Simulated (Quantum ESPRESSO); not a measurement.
Relaxation of cell and atoms of SiC (part 4 of 4)

SiC (4 atoms in the cell); Kohn-Sham DFT of a periodic cell, rPW86PBE with rVV10, SSSP 1.3 efficiency PBE, no spin polarisation (Quantum ESPRESSO 7.5); cutoff 748.31 eV, 7×7×4 k-mesh, methfessel-paxton of 0.2 eV. The structure derives from an entry of the Crystallography Open Database.

Geometry of the input (Å; fractional positions):
```
3.0760  0.0000  0.0000
-1.5380  2.6639  0.0000
0.0000  0.0000  5.0480
Si 0.6683  0.3281  0.4976
Si 0.3251  0.6716  -0.0058
C  0.6958  0.3414  0.8808
C  0.3307  0.6783  0.3889
```

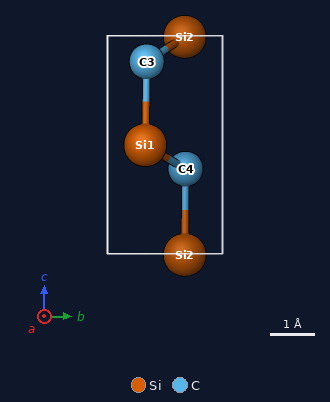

**Figure 1.** The input geometry (ball-and-stick view of the cell of the calculation, along the a axis; atoms are numbered from 1 in the order of the input).

### The program's output, continued
```
          k = 0.2853-0.1647 0.1520 (  1935 PWs)   bands (ev):

    -4.1862  -2.1100   2.9519   4.7053   5.3248   7.1559   8.2730   8.4988
    13.3684  14.7120  16.0455  17.9793  18.2218  19.3574

          k =-0.2853 0.1647-0.3041 (  1931 PWs)   bands (ev):

    -3.3467  -3.3467   4.0707   4.0708   6.7396   6.7397   7.7534   7.7535
    13.9064  13.9065  16.6493  16.6495  19.5087  19.5088

          k = 0.2853 0.1647-0.3041 (  1931 PWs)   bands (ev):

    -3.3467  -3.3466   4.0709   4.0712   6.7394   6.7398   7.7530   7.7532
    13.9061  13.9063  16.6491  16.6499  19.5085  19.5089

          k =-0.4280 0.2471-0.0000 (  1940 PWs)   bands (ev):

    -3.0042  -0.8685   1.8507   3.7658   4.0559   6.4144   6.8006   8.4846
    12.6447  14.0728  16.5962  16.8956  18.9891  19.8221

          k = 0.4280 0.2471-0.0000 (  1940 PWs)   bands (ev):

    -3.0042  -0.8682   1.8506   3.7660   4.0560   6.4141   6.8010   8.4843
    12.6444  14.0719  16.5956  16.8953  18.9894  19.8231

          k =-0.0000-0.4942 0.1520 (  1934 PWs)   bands (ev):

    -2.7444  -1.1900   1.4895   3.0057   5.2726   6.6426   7.5632   8.0699
    12.8191  13.2837  16.0641  17.1136  17.8186  19.6417

          k =-0.4280 0.2471 0.1520 (  1934 PWs)   bands (ev):

    -2.7445  -1.1900   1.4894   3.0053   5.2724   6.6430   7.5632   8.0703
    12.8195  13.2841  16.0647  17.1131  17.8189  19.6417

          k = 0.4280 0.2471 0.1520 (  1934 PWs)   bands (ev):

    -2.7445  -1.1898   1.4896   3.0055   5.2722   6.6427   7.5636   8.0700
    12.8191  13.2837  16.0648  17.1130  17.8186  19.6416

          k =-0.4280-0.2471 0.1520 (  1934 PWs)   bands (ev):

    -2.7444  -1.1899   1.4894   3.0057   5.2725   6.6427   7.5633   8.0700
    12.8191  13.2835  16.0643  17.1137  17.8186  19.6418

          k = 0.4280-0.2471 0.1520 (  1934 PWs)   bands (ev):

    -2.7445  -1.1900   1.4894   3.0054   5.2725   6.6430   7.5632   8.0703
    12.8195  13.2840  16.0645  17.1133  17.8189  19.6417

          k =-0.4280 0.2471-0.3041 (  1936 PWs)   bands (ev):

    -2.0304  -2.0304   1.8946   1.8947   7.2090   7.2091   7.2724   7.2724
    13.1282  13.1282  15.1987  15.1989  20.0003  20.0004

          k = 0.4280 0.2471-0.3041 (  1936 PWs)   bands (ev):

    -2.0304  -2.0303   1.8947   1.8950   7.2087   7.2092   7.2720   7.2722
    13.1280  13.1282  15.1984  15.1991  20.0000  20.0002

          k =-0.1427 0.2471-0.0000 (  1919 PWs)   bands (ev):

    -4.8075  -1.4902   1.9230   4.9893   6.1554   7.3501   8.5814   8.6979
    15.2372  15.4103  16.6420  16.8108  17.6304  18.7178

          k = 0.2853 0.0000-0.0000 (  1919 PWs)   bands (ev):

    -4.8076  -1.4902   1.9229   4.9893   6.1552   7.3502   8.5815   8.6980
    15.2369  15.4106  16.6421  16.8104  17.6305  18.7175

          k =-0.1427-0.2471 0.1520 (  1923 PWs)   bands (ev):

    -4.5141  -2.3919   3.0889   5.4250   5.9615   6.9269   8.1719   8.5184
    14.8591  15.3019  16.5317  17.0188  18.3037  18.4817

          k =-0.1427 0.2471-0.1520 (  1923 PWs)   bands (ev):

    -4.5142  -2.3919   3.0889   5.4248   5.9614   6.9270   8.1720   8.5185
    14.8593  15.3021  16.5317  17.0195  18.3035  18.4818

          k = 0.1427-0.2471-0.1520 (  1923 PWs)   bands (ev):

    -4.5142  -2.3918   3.0888   5.4248   5.9612   6.9270   8.1719   8.5188
    14.8595  15.3019  16.5321  17.0196  18.3035  18.4818

          k = 0.2853-0.0000 0.1520 (  1923 PWs)   bands (ev):

    -4.5142  -2.3918   3.0889   5.4247   5.9611   6.9271   8.1720   8.5187
    14.8595  15.3019  16.5322  17.0193  18.3039  18.4818

          k =-0.2853-0.0000 0.1520 (  1923 PWs)   bands (ev):

    -4.5142  -2.3919   3.0888   5.4248   5.9613   6.9271   8.1720   8.5186
    14.8594  15.3020  16.5320  17.0193  18.3039  18.4819

          k =-0.1427 0.2471 0.3041 (  1924 PWs)   bands (ev):

    -3.6617  -3.6616   4.7801   4.7803   6.8076   6.8080   7.4793   7.4796
    15.0216  15.0219  17.1622  17.1625  18.2047  18.2051

          k = 0.2853 0.0000-0.3041 (  1924 PWs)   bands (ev):

    -3.6617  -3.6616   4.7802   4.7803   6.8076   6.8078   7.4793   7.4797
    15.0216  15.0218  17.1625  17.1627  18.2050  18.2053

          k =-0.1427 0.4118-0.0000 (  1932 PWs)   bands (ev):

    -3.5247  -0.7663   2.3055   3.7307   4.6745   5.6630   7.4952   7.7017
    13.7812  14.7591  17.0715  17.7024  18.2527  19.8426

          k =-0.2853 0.3295-0.0000 (  1932 PWs)   bands (ev):

    -3.5247  -0.7663   2.3053   3.7307   4.6745   5.6631   7.4951   7.7020
    13.7814  14.7595  17.0716  17.7027  18.2524  19.8422

          k = 0.4280 0.0824-0.0000 (  1932 PWs)   bands (ev):

    -3.5247  -0.7662   2.3053   3.7307   4.6743   5.6632   7.4953   7.7018
    13.7809  14.7593  17.0711  17.7024  18.2528  19.8425

          k =-0.2853-0.3295 0.0000 (  1932 PWs)   bands (ev):

    -3.5247  -0.7662   2.3053   3.7307   4.6744   5.6632   7.4953   7.7018
    13.7809  14.7591  17.0711  17.7023  18.2525  19.8420

          k = 0.4280-0.0824-0.0000 (  1932 PWs)   bands (ev):

    -3.5247  -0.7663   2.3053   3.7307   4.6743   5.6633   7.4951   7.7020
    13.7813  14.7595  17.0712  17.7028  18.2526  19.8420

          k =-0.1427-0.4118 0.1520 (  1942 PWs)   bands (ev):

    -3.2495  -1.3898   2.3017   3.9905   5.0107   5.7391   7.1482   8.0806
    13.8838  14.9630  15.7898  17.5300  18.3043  19.2072

          k =-0.1427 0.4118-0.1520 (  1942 PWs)   bands (ev):

    -3.2495  -1.3898   2.3017   3.9906   5.0107   5.7391   7.1481   8.0807
    13.8837  14.9634  15.7900  17.5300  18.3040  19.2074

          k = 0.1427-0.4118-0.1520 (  1942 PWs)   bands (ev):

    -3.2496  -1.3897   2.3020   3.9902   5.0103   5.7390   7.1483   8.0810
    13.8839  14.9635  15.7903  17.5300  18.3032  19.2073

          k =-0.2853 0.3295 0.1520 (  1942 PWs)   bands (ev):

    -3.2496  -1.3898   2.3017   3.9902   5.0104   5.7393   7.1483   8.0810
    13.8839  14.9637  15.7905  17.5305  18.3036  19.2070

          k = 0.4280 0.0824 0.1520 (  1942 PWs)   bands (ev):

    -3.2496  -1.3897   2.3019   3.9902   5.0102   5.7392   7.1484   8.0810
    13.8836  14.9635  15.7904  17.5300  18.3036  19.2075

          k =-0.4280-0.0824 0.1520 (  1942 PWs)   bands (ev):

    -3.2496  -1.3898   2.3017   3.9905   5.0105   5.7392   7.1481   8.0808
    13.8835  14.9634  15.7902  17.5303  18.3042  19.2075

          k = 0.2853-0.3295 0.1520 (  1942 PWs)   bands (ev):

    -3.2496  -1.3899   2.3016   3.9903   5.0105   5.7393   7.1486   8.0806
    13.8839  14.9637  15.7901  17.5301  18.3039  19.2071

          k =-0.2853-0.3295-0.1520 (  1942 PWs)   bands (ev):

    -3.2496  -1.3896   2.3019   3.9902   5.0102   5.7392   7.1481   8.0812
    13.8836  14.9634  15.7906  17.5302  18.3036  19.2069

          k = 0.4280-0.0824-0.1520 (  1942 PWs)   bands (ev):

    -3.2496  -1.3898   2.3017   3.9902   5.0104   5.7393   7.1486   8.0807
    13.8841  14.9635  15.7901  17.5302  18.3040  19.2073

          k =-0.4280 0.0824-0.1520 (  1942 PWs)   bands (ev):

    -3.2496  -1.3898   2.3017   3.9902   5.0105   5.7393   7.1483   8.0809
    13.8840  14.9635  15.7904  17.5306  18.3041  19.2074

          k = 0.2853 0.3295-0.1520 (  1942 PWs)   bands (ev):

    -3.2495  -1.3898   2.3017   3.9905   5.0105   5.7392   7.1483   8.0807
    13.8835  14.9633  15.7900  17.5299  18.3043  19.2071

          k =-0.1427 0.4118 0.3041 (  1926 PWs)   bands (ev):

    -2.4671  -2.4670   2.9394   2.9397   6.1331   6.1332   7.3478   7.3482
    14.2748  14.2753  16.4369  16.4375  18.7073  18.7074

          k =-0.2853 0.3295-0.3041 (  1926 PWs)   bands (ev):

    -2.4671  -2.4670   2.9393   2.9394   6.1332   6.1335   7.3479   7.3483
    14.2750  14.2752  16.4373  16.4376  18.7073  18.7077

          k = 0.4280 0.0824-0.3041 (  1926 PWs)   bands (ev):

    -2.4671  -2.4670   2.9394   2.9397   6.1330   6.1332   7.3479   7.3482
    14.2748  14.2752  16.4373  16.4378  18.7073  18.7075

          k =-0.2853-0.3295 0.3041 (  1926 PWs)   bands (ev):

    -2.4671  -2.4669   2.9394   2.9397   6.1330   6.1332   7.3478   7.3483
    14.2747  14.2751  16.4373  16.4378  18.7071  18.7075

          k = 0.4280-0.0824 0.3041 (  1926 PWs)   bands (ev):

    -2.4671  -2.4670   2.9393   2.9394   6.1332   6.1335   7.3479   7.3482
    14.2749  14.2751  16.4375  16.4379  18.7073  18.7076

          k =-0.4280 0.4118-0.0000 (  1933 PWs)   bands (ev):

    -2.3290  -1.0400   2.1582   3.5143   4.3603   5.2260   6.3619   7.3941
    13.1833  14.3546  17.1747  17.8041  19.5895  19.8035

          k = 0.5706 0.1647-0.0000 (  1933 PWs)   bands (ev):

    -2.3290  -1.0397   2.1580   3.5146   4.3601   5.2258   6.3623   7.3939
    13.1827  14.3542  17.1741  17.8035  19.5907  19.8035

          k =-0.1427-0.5766 0.1520 (  1939 PWs)   bands (ev):

    -2.1005  -1.0929   1.5809   2.6413   4.9477   6.1173   6.7227   7.4443
    13.3875  14.5767  16.4398  16.7444  17.5384  20.6582

          k =-0.4280 0.4118 0.1520 (  1937 PWs)   bands (ev):

    -2.1005  -1.0930   1.5808   2.6410   4.9481   6.1171   6.7226   7.4445
    13.3877  14.5772  16.4405  16.7442  17.5390  20.6579

          k = 0.5706 0.1647 0.1520 (  1939 PWs)   bands (ev):

    -2.1005  -1.0928   1.5807   2.6413   4.9476   6.1173   6.7228   7.4444
    13.3871  14.5770  16.4398  16.7447  17.5384  20.6584

          k =-0.5706-0.1647 0.1520 (  1938 PWs)   bands (ev):

    -2.1005  -1.0927   1.5807   2.6413   4.9478   6.1171   6.7225   7.4447
    13.3872  14.5769  16.4403  16.7446  17.5386  20.6580

          k = 0.4280-0.4118 0.1520 (  1939 PWs)   bands (ev):

    -2.1005  -1.0930   1.5808   2.6410   4.9478   6.1174   6.7232   7.4441
    13.3877  14.5773  16.4397  16.7443  17.5388  20.6583

          k =-0.4280 0.4118-0.3041 (  1940 PWs)   bands (ev):

    -1.5303  -1.5303   1.6258   1.6258   5.7642   5.7646   7.6727   7.6731
    13.8466  13.8468  15.8211  15.8215  18.5800  18.5807

          k = 0.5706 0.1647-0.3041 (  1940 PWs)   bands (ev):

    -1.5303  -1.5302   1.6258   1.6261   5.7640   5.7643   7.6727   7.6731
    13.8465  13.8469  15.8210  15.8213  18.5798  18.5803

          k =-0.2853 0.4942-0.0000 (  1937 PWs)   bands (ev):

    -2.1654  -0.8635   2.7568   3.2076   4.1742   4.8984   6.2078   6.3863
    12.3703  17.1948  17.8984  18.4058  19.2530  19.2884

          k = 0.5706 0.0000-0.0000 (  1937 PWs)   bands (ev):

    -2.1654  -0.8634   2.7566   3.2074   4.1745   4.8983   6.2078   6.3864
    12.3702  17.1949  17.8978  18.4061  19.2531  19.2891

          k =-0.2853-0.4942 0.1520 (  1931 PWs)   bands (ev):

    -1.9423  -0.9446   2.1117   2.9445   3.8095   5.5392   6.2267   7.3967
    13.4674  15.6735  16.8770  17.1444  18.9774  20.1980

          k =-0.2853 0.4942-0.1520 (  1931 PWs)   bands (ev):

    -1.9423  -0.9447   2.1118   2.9445   3.8095   5.5393   6.2267   7.3966
    13.4676  15.6739  16.8765  17.1445  18.9774  20.1983

          k = 0.2853-0.4942-0.1520 (  1931 PWs)   bands (ev):

    -1.9424  -0.9446   2.1121   2.9443   3.8095   5.5391   6.2265   7.3970
    13.4676  15.6746  16.8760  17.1445  18.9774  20.1981

          k = 0.5706-0.0000 0.1520 (  1931 PWs)   bands (ev):

    -1.9424  -0.9446   2.1119   2.9442   3.8097   5.5391   6.2265   7.3970
    13.4675  15.6742  16.8765  17.1447  18.9776  20.1979

          k =-0.5706-0.0000 0.1520 (  1931 PWs)   bands (ev):

    -1.9424  -0.9446   2.1118   2.9444   3.8096   5.5392   6.2266   7.3968
    13.4675  15.6739  16.8767  17.1447  18.9776  20.1980

          k =-0.2853 0.4942 0.3041 (  1936 PWs)   bands (ev):

    -1.3892  -1.3891   2.0876   2.0879   4.4830   4.4831   7.7893   7.7897
    14.5968  14.5974  16.1430  16.1435  19.3988  19.3990

          k = 0.5706 0.0000-0.3041 (  1936 PWs)   bands (ev):

    -1.3891  -1.3891   2.0877   2.0879   4.4830   4.4831   7.7893   7.7897
    14.5968  14.5971  16.1432  16.1437  19.3987  19.3989

     the Fermi energy is    11.2207 ev

!    total energy              =     -60.38978304 Ry
     estimated scf accuracy    <          3.9E-13 Ry
     smearing contrib. (-TS)   =       0.00000000 Ry
     internal energy E=F+TS    =     -60.38978304 Ry

     The total energy is F=E-TS. E is the sum of the following terms:
     one-electron contribution =      11.41643973 Ry
     hartree contribution      =       4.85836315 Ry
     xc contribution           =     -22.18678867 Ry
     ewald contribution        =     -41.74205393 Ry
     one-center paw contrib.   =     -12.73574332 Ry

     convergence has been achieved in  13 iterations

     Forces acting on atoms (cartesian axes, Ry/au):

     atom    1 type  1   force =    -0.00000882   -0.00001486    0.00000876
     atom    2 type  1   force =     0.00000403    0.00001613    0.00000850
     atom    3 type  2   force =     0.00002216   -0.00000216   -0.00000234
     atom    4 type  2   force =    -0.00001737    0.00000089   -0.00001493

     Total force =     0.000042     Total SCF correction =     0.000000

     Computing stress (Cartesian axis) and pressure

          total   stress  (Ry/bohr**3)                   (kbar)     P=       49.99
   0.00033963   0.00000004   0.00000005           49.96        0.01        0.01
   0.00000004   0.00033987  -0.00000009            0.01       50.00       -0.01
   0.00000005  -0.00000009   0.00033997            0.01       -0.01       50.01

=------------------------------------------------------------------------------=
   JOB DONE.
=------------------------------------------------------------------------------=
```

### Key numbers

```tsv
quantity	value
outcome	converged
space group (tolerance 0.01 Å)	P1 (1) → P6₃mc (186)
electrons treated	16
free energy	−821.6449 eV
Fermi energy	11.221 eV
gap on the k-point mesh	2.75 eV
pressure	5.00 GPa
final volume	41.56 Å³
largest force (length of the vector) at the end	0.001 eV/Å
final cell	a = 3.080 Å, b = 3.080 Å, c = 5.058 Å, α = 90.00°, β = 90.00°, γ = 120.00°
hardware	1 thread of Arm Neoverse V2, 24 GiB of memory available, shared host
wall time	7.6 min
peak memory	0.24 GiB
```

### Notes

Settings noted for this run: press set to 50.0; mixing_mode set to TF. Also noted for this run: potentials made for another functional; SCF correction compared to forces is large. Points of doubt noted for this run: potentials made for another functional.
